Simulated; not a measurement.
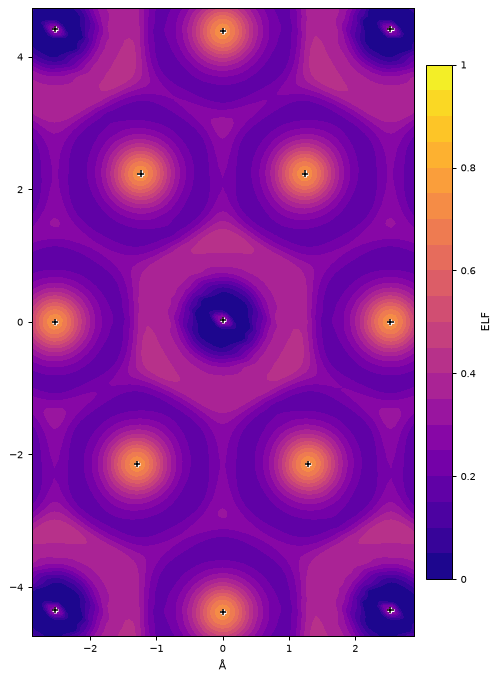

The ELF on a plane through atoms (crosses mark nuclei in the plane).

Level of theory: DFT PBE, scalar-relativistic, plane waves, PAW.

Candidates:
A. Ni₃Ge (interface cell), a = 5.06 Å, b = 5.06 Å, c = 12.38 Å, α = 90.00°, β = 90.00°, γ = 120.00°. Computed without spin polarisation.
B. WSe₂, a = 3.32 Å, b = 3.32 Å, c = 31.02 Å, α = 90.00°, β = 90.00°, γ = 120.00°. Space group P-6m2; a structure from a database of computed crystals, not necessarily the ambient phase.

Q: Which candidate gave the map?

A: Candidate A: Ni₃Ge on the (001) plane of the calculation cell, which holds Ni and Ge. Ni–Ni (2.48 Å): the ELF is about 0.25 at the midpoint; no shared electron pair shows on this line. Ni–Ge (2.53 Å): the ELF is about 0.35 at the midpoint.

Wall times: PBE cell relaxation (9 atoms), 2.2 min on 2 threads of Intel Xeon 6975P-C (Granite Rapids); PBE single point (24 atoms), 6.7 min on 4 threads of Arm Neoverse V1. Each time covers all that its run computed. The hosts were shared, and the program was a development build.
